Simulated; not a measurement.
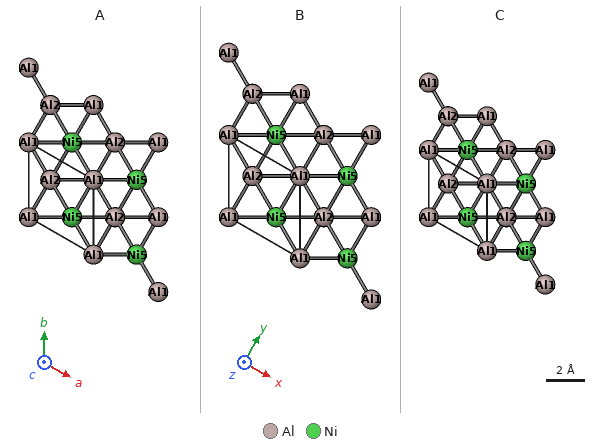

A scan of solid Al3Ni2 (P-3m1): the cell is strained equally along x and y, with the atoms kept at their fractional coordinates. x, y and z are the Cartesian axes of the input. The picture is a ball-and-stick view of the cell of the calculation, repeated 2 × 2 × 1 with one cell outlined, seen along the c axis.

Computed with DFT PBEsol, scalar-relativistic, plane waves, PAW. Set-up: plane-wave cutoff 420 eV; k-point mesh 12 × 12 × 10; occupations gaussian; smearing width 0.15 eV; no spin polarisation. Energies (free energies at the smearing named) are counted from the relaxed crystal.

Order these geometries by energy, lowest first.

Lowest first: A (the strain 0.00, 0 meV/atom), B (the strain 0.10, 227 meV/atom), C (the strain −0.10, 391 meV/atom). Over the whole scan: the lowest computed point lies at the strain 0.00 (0 meV/atom). The distortion keeps the space group P-3m1. At the strain −0.10 the cell of the drawing goes a 4.003 → 3.603 Å, b 4.003 → 3.603 Å.

Run times: 10 of the runs behind this (PBEsol single point; inputs of 5 atoms) took 13 to 27 s of wall time each (median 16 s), on one thread of Arm Neoverse V2. The hosts were shared, and the program was a development build.
